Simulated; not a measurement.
The calculation's input:

```
crystal:
  lattice:
    - [-4.2140464025, 4.2140464025, -4.2140464025]
    - [4.2140464025, 4.2140464025, 4.2140464025]
    - [4.2140464025, -4.2140464025, -4.2140464025]
  atoms:
    - { symbol: Na, position: [0.25, 0.75, 0.0], spin: 0.143 }
    - { symbol: Mg, position: [0.0, 0.0, 0.0] }
    - { symbol: Mg, position: [0.5, 0.75, 0.75] }
    - { symbol: Mg, position: [0.75, 0.25, 0.0] }
    - { symbol: Mg, position: [0.25, 0.0, 0.75] }
    - { symbol: Mg, position: [0.5, 0.5, 0.0] }
    - { symbol: Mg, position: [0.0, 0.25, 0.75] }
    - { symbol: Mg, position: [0.75, 0.75, 0.5] }
    - { symbol: Mg, position: [0.5, 0.0, 0.5] }
    - { symbol: Mg, position: [0.75, 0.5, 0.75] }
    - { symbol: Mg, position: [0.0, 0.75, 0.25] }
    - { symbol: Mg, position: [0.25, 0.25, 0.5] }
    - { symbol: Mg, position: [0.0, 0.5, 0.5] }
    - { symbol: Mg, position: [0.75, 0.0, 0.25] }
    - { symbol: Mg, position: [0.5, 0.25, 0.25] }
    - { symbol: Mg, position: [0.25, 0.5, 0.25] }
    - { symbol: O, position: [0.25, 0.5, 0.75], spin: 0.143 }
    - { symbol: O, position: [0.0, 0.75, 0.75], spin: 0.143 }
    - { symbol: O, position: [0.5, 0.5, 0.5] }
    - { symbol: O, position: [0.75, 0.0, 0.75] }
    - { symbol: O, position: [0.25, 0.75, 0.5] }
    - { symbol: O, position: [0.5, 0.25, 0.75] }
    - { symbol: O, position: [0.0, 0.0, 0.5] }
    - { symbol: O, position: [0.75, 0.5, 0.25] }
    - { symbol: O, position: [0.5, 0.75, 0.25], spin: 0.143 }
    - { symbol: O, position: [0.75, 0.25, 0.5] }
    - { symbol: O, position: [0.0, 0.5, 0.0], spin: 0.143 }
    - { symbol: O, position: [0.25, 0.0, 0.25], spin: 0.143 }
    - { symbol: O, position: [0.0, 0.25, 0.25] }
    - { symbol: O, position: [0.75, 0.75, 0.0] }
    - { symbol: O, position: [0.5, 0.0, 0.0], spin: 0.143 }
    - { symbol: O, position: [0.25, 0.25, 0.0] }
  host:
    lattice:
      - [0.0, 2.1070232013, 2.1070232013]
      - [2.1070232013, 0.0, 2.1070232013]
      - [2.1070232013, 2.1070232013, 0.0]
    atoms:
      - { symbol: Mg, position: [0.0, 0.0, 0.0] }
      - { symbol: O, position: [0.5, 0.5, 0.5] }
basis:
  ecutwfc: 420
  xc_grid: 2
kpoints:
  mp_grid: { grid: [2, 2, 2], shift: [0.5, 0.5, 0.5] }
hamiltonian:
  xc: pbesol
scf:
  occupations: { method: gaussian, width: 0.02 }
  lower_state_search: "off"
output:
  forces: true
  stress: false
  eigenvalues: true
  populations: true
  charged_corrections:
    defect_position: [0.25, 0.75, 0.0]
    epsilon: [[10.3598, 0.0, 0.0], [0.0, 10.3598, 0.0], [0.0, 0.0, 10.3598]]
  write_density: true
  write_potential: true
  elf: true
  volumetric_format: npy
magnetization:
  spin_polarized: true
relax:
  adjacent_minimum: "off"
  f_tol: 0.03
  max_steps: 40
```

Command:

```sh
dft run input.yaml --threads 8 --pin off --max-ram 16384MiB --backend cpu --events-out ev --progress --plain --runs-dir out
```

The fields are those of the run's last geometry, not of the input's.

Spin-polarised.

These are results of DFT PBEsol, scalar-relativistic, plane waves, PAW, not measurements.

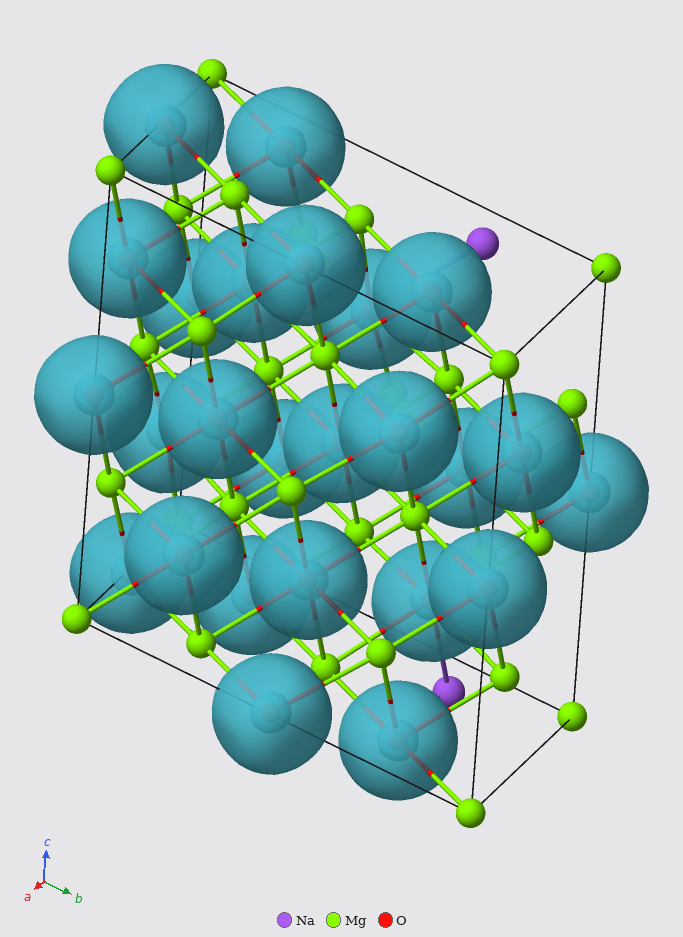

NaMg15O16 (cell with a defect). Isosurface of the electron localisation function at 0.65 (cyan), seen slightly off an axis. Only the valence region is drawn (cores and ρ < 0.01 e/Å³ removed). Sticks mark near contacts.

In a PAW calculation such maps are meaningful between the atoms, not at the nuclei.

Identify the bonds, lone pairs and shells in this picture.

Answer. The ELF exceeds this value in 16 regions wrapped around O (the valence shell of each), counted in one cell of 32 atoms. Regions shared between cells count once. Along the contacts the grid gives the following. Mg–O (2.01 Å): the ELF peaks at about 0.85 in the valence shell of O, 0.6 Å from its nucleus, and is about 0.35 at the midpoint. Na–O (2.21 Å): the ELF peaks at about 0.85 in the valence shell of O, 0.6 Å from its nucleus, and is about 0.10 at the midpoint: no localised pair shows between them.

Timing: the PBEsol relaxation behind this (32 atoms in its input) needed 16 s of wall time on 8 threads of Arm Neoverse V1, with a peak memory of 1.1 GiB. The machine was shared, and the program was a development build.
